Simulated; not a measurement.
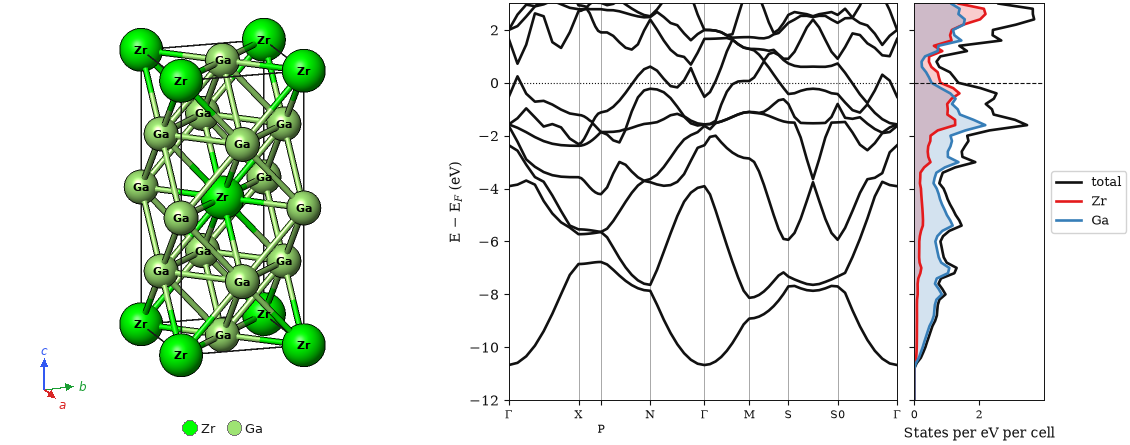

Band structure and density of states, beside the structure. Energies are counted from the Fermi level. The path runs straight from each named point to the next. The partial curves are projected on Löwdin-orthogonalised atomic shells.

Structure: ZrGa3, space group I4/mmm (No. 139), 4 atoms in the cell.

Computed with an electronic-structure code: DFT, PBE, PAW with the program's default frozen-core files, scalar-relativistic, no spin polarisation, 12×12×12 k mesh, 420 eV cutoff, Fermi-Dirac smearing of 0.03 eV.

### Metal, semiconductor or insulator?

A metal: 2 bands cross the Fermi level along this path.

Timing: the run behind this (4 atoms in its input) took 55 s (wall time) on one thread (processor not recorded). The program was a development build.
